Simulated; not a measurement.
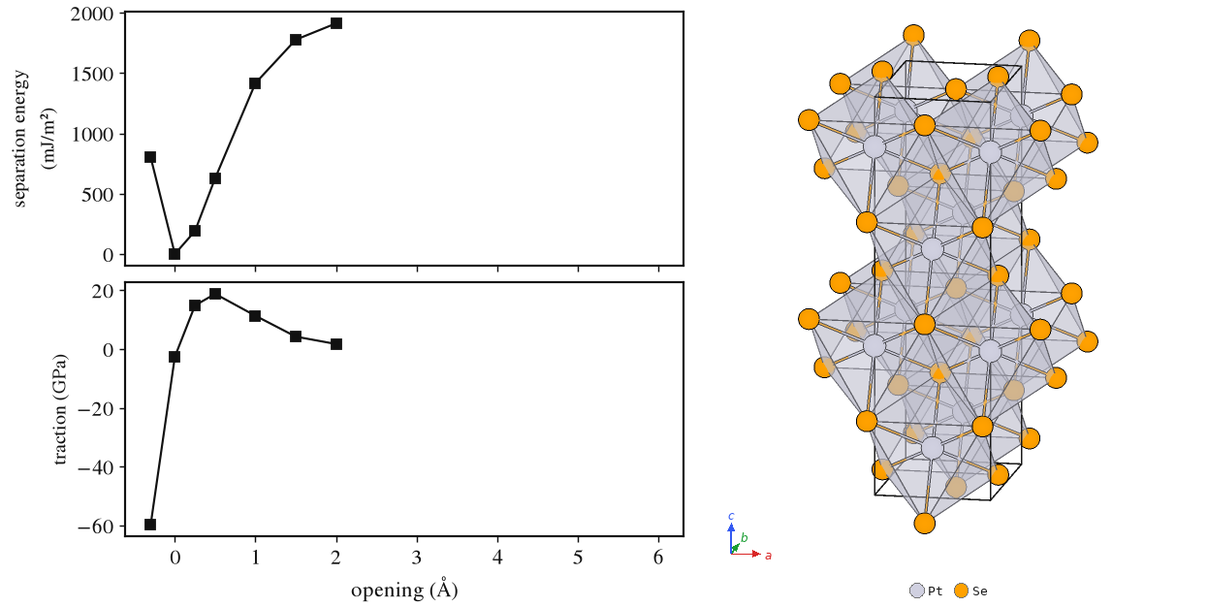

Plotted: separation energy and traction against opening for PtSe₂, space group P-3m1 (No. 164). The cell is drawn beside the plot.

Structure:
```xyz
12
Lattice="1.8620 -3.2251 0.0000 0.0000 0.0000 -5.0620 11.1720 6.4502 0.0000" Properties=species:S:1:pos:R:3 pbc="T T T"
Pt    9.7755    5.6439    0.0000
Pt    2.3275   -0.8063    0.0000
Pt    4.1895    2.4188    0.0000
Pt    7.9135    2.4188    0.0000
Se   11.6375    4.5689   -3.7965
Se    2.3275    1.3438   -3.7965
Se    6.0515    1.3438   -3.7965
Se    7.9135    4.5689   -3.7965
Se    0.4655    0.2688   -1.2655
Se    4.1895    0.2688   -1.2655
Se    6.0515    3.4938   -1.2655
Se    9.7755    3.4938   -1.2655
```

Calculation: rigid opening of a crystal across a plane by lengthening cell vector c along the normal, one cut a cell, unrelaxed, by plane-wave density functional theory with PAW datasets, free energies less that of the undisturbed cell; scalar-relativistic. Level: PBEsol, no spin polarisation.

```
          setting                          value
      wave cutoff                         420 eV
           k mesh                         13×9×4
      occupations                       Gaussian
   smearing width                        0.15 eV
          k shift         (0, 0, 0) (mesh steps)
            start                       as given
height of the cut  0 (fraction of cell vector c)
```

The points at opening 3.00 Å, 4.50 Å and 6.00 Å are left out of the plot. What values does the calculation give there?

| opening (Å) | separation energy (mJ/m²) | traction (GPa) |
| --- | --- | --- |
| 3.00 | 1991.3 | 0.30 |
| 4.50 | 2006.8 | 0.02 |
| 6.00 | 2008.4 | 0.00 |

Keep in mind: reference crystal is not relaxed.

Run times: 10 of the runs behind this (PBEsol single point; inputs of 12 atoms) took 1.9 to 4.3 min of wall time each (median 2.2 min), on 2 threads of Arm Neoverse V1. Launch command: `dft run input.yaml --threads 2 --pin off --max-ram 5120MiB --backend cpu --events-out ev --progress --plain --runs-dir out`. The hosts were shared, and the program was a development build.
